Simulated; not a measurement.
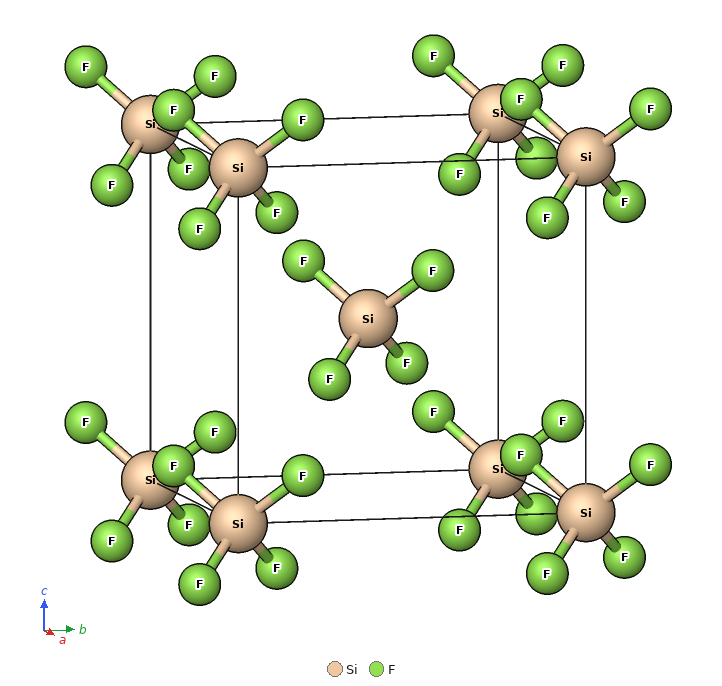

The crystal in a ball-and-stick representation, seen slightly off an axis. The conventional unit cell is outlined; an atom on or near a face, edge or corner is repeated at each equivalent position. Finite groups of bonded atoms are drawn whole. Cell: a = 6.136 Å, b = 6.136 Å, c = 6.136 Å, α = 90.00°, β = 90.00°, γ = 90.00°.

Chemical formula SiF₄. Space group I-43m (No. 217), lattice body-centred cubic. One cell contains 2 Si, 8 F, 10 atoms in all. The neighbours of Si are four F in a tetrahedral arrangement at about 1.6 Å. F is linked to one Si at about 1.6 Å. The bonds build separate SiF4 groups.

The initial geometry was a structure listed in the Materials Project. Later steps of the study changed the cell or its atoms. The program was used for an electronic-structure calculation on it.

Cost: the run behind this (10 atoms in its input, 3 SCF iterations) took 36 s of wall time on one thread of Arm Neoverse V2, with a peak memory of 0.39 GiB. The host was shared, so the time is rough. The program was a development build.
